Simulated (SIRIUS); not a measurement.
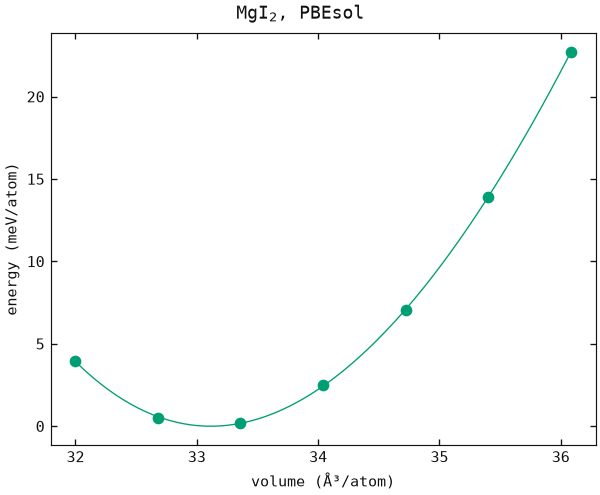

How it was computed, with SIRIUS 7.12.0: all-electron LAPW DFT, no spin polarisation; energies at scaled volumes of the given cell, shape and fractions fixed, counted from the fit's minimum, third-order Birch-Murnaghan fit. Level: PBEsol.

```
         setting                                                              value
          k mesh                                                              8×8×4
     occupations                                                        Fermi–Dirac
  smearing width                                                            0.05 eV
      potentials                                               all electron FP LAPW
program settings  basis apw+lo standard, gk cutoff 3.41 1/bohr, pw cutoff 20 1/bohr
```

Cell as given: a = 4.140 Å, b = 4.140 Å, c = 6.880 Å, α = 90.00°, β = 90.00°, γ = 120.00°; 3 atoms.

Caption: Energy against volume for MgI₂, space group P-3m1 (No. 164).

A third-order Birch–Murnaghan fit gives V0 = 33.12 Å³/atom, B0 = 31.6 GPa and B′ = 4.0. The energy is 3.96 meV/atom at volume 32.00 Å³/atom and 22.71 meV/atom at 36.08 Å³/atom; the lowest computed point is at volume 33.36 Å³/atom (0.21 meV/atom), and no other minimum shows.

Caveats: the atomic fractions, and in a volume scan the shape, are frozen while scaling, which makes layered, chain and framework solids too stiff.

Timing: the PBEsol equation of state behind this (3 atoms in its input) took 20 min (wall time) on one thread of Arm Neoverse V1. The host was shared with other jobs.
